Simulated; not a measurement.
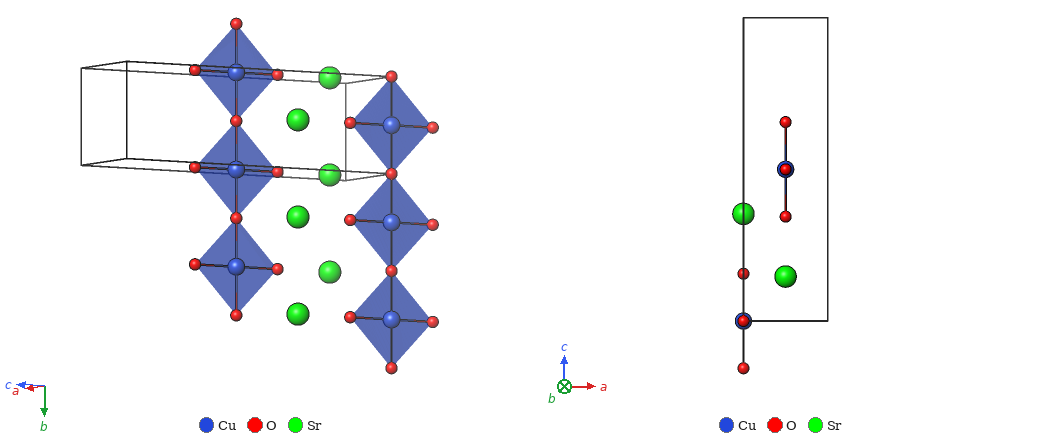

Polyhedra are drawn about Cu (bonds: Cu–O below 2.2 Å); other atoms are plain spheres. Two views of the same piece.

Sr2CuO3 (space group Immm, No. 71): a calculation's input that goes back to an entry of the Crystallography Open Database (an earlier step may have relaxed or displaced it).

Question: What figure surrounds each Cu atom, and what does it share with the other drawn polyhedra?

Answer: Cu: CuO4 square, sharing corners with two neighbours.

Question: What is the connectivity of the polyhedra: isolated, groups, chains, layers or framework?

Answer: They form chains of corner-sharing squares along [010]. Their corner atoms also have Sr as close neighbours (those links are not drawn).

The PBE+U single point behind this (6 atoms in its input) took 3.7 min of wall time on one thread (processor not recorded). The program was a development build.
